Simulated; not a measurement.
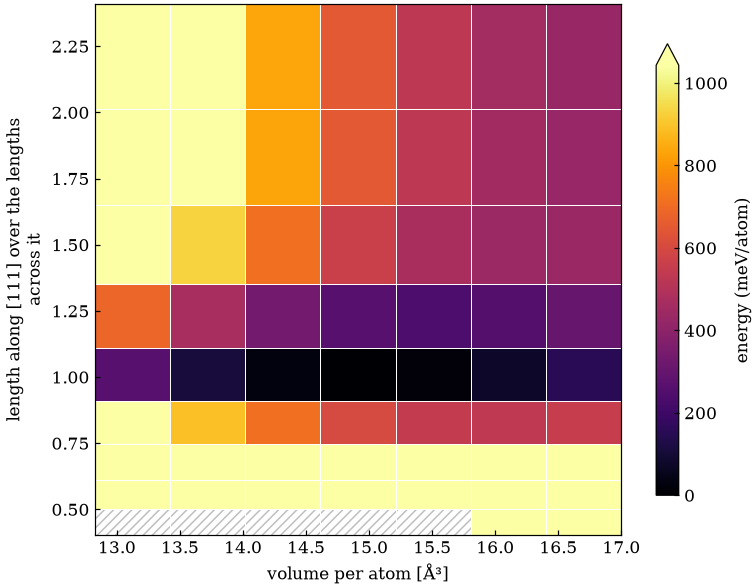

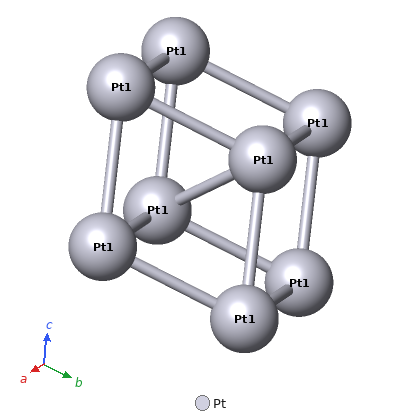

Energy landscape of Pt (Im-3m, No. 229; 1 atom in the cell). The energy is mapped over volume and the cell's shape. First axis: volume per atom. Second axis: length along [111] over the lengths across it, relative to the cubic cell. Nothing is relaxed (symmetry fixes all fractional coordinates). The grid has 7 × 9 points. At 5 points there is no value (left out of the scan, as a rule where atoms come close). Points are written as (first, second). Energies: meV/atom, counted from the lowest grid point. All numbers below come from DFT LDA, scalar-relativistic, plane waves, PAW. Settings: cutoff 420 eV, k-mesh 22×22×22, gaussian smearing 0.15 eV, no spin polarisation.

The picture shows one coloured cell a grid point, one colour for all values above the top of the scale, hatched blanks where no value was computed. The second picture is the structure at the lowest point

What does the map say about the system?

The lowest grid point is at (14.91 Å³, 1.000) [bcc]. The energy also falls towards the edge at (16.70 Å³, 1.813) (427 meV/atom above the lowest), where a further well may lie outside the range. The highest grid point, (16.11 Å³, 0.452), lies 20891 meV/atom above the lowest.

The values on the grid:

```
second ↓, first →  13.12  13.72  14.32  14.91  15.51  16.11  16.70
            2.211   1470   1103    836    649    527    457    428
            1.813   1470   1102    835    648    526    456    427
            1.487   1243    931    710    564    477    437    434
            1.219    687    471    335    262    239    255    302
            1.000    261    107     25      0     20     74    154
            0.820   1152    889    711    601    545    531    552
            0.672   4568   3908   3379   2958   2626   2366   2166
            0.551  13460  11902  10569   9432   8457   7621   6902
            0.452      –      –      –      –      –  20891  19093
```

Time for the 58 points that were run: 20 min on 1 thread of Arm Neoverse N1, on a shared host.

PAW datasets: the set soft_1.
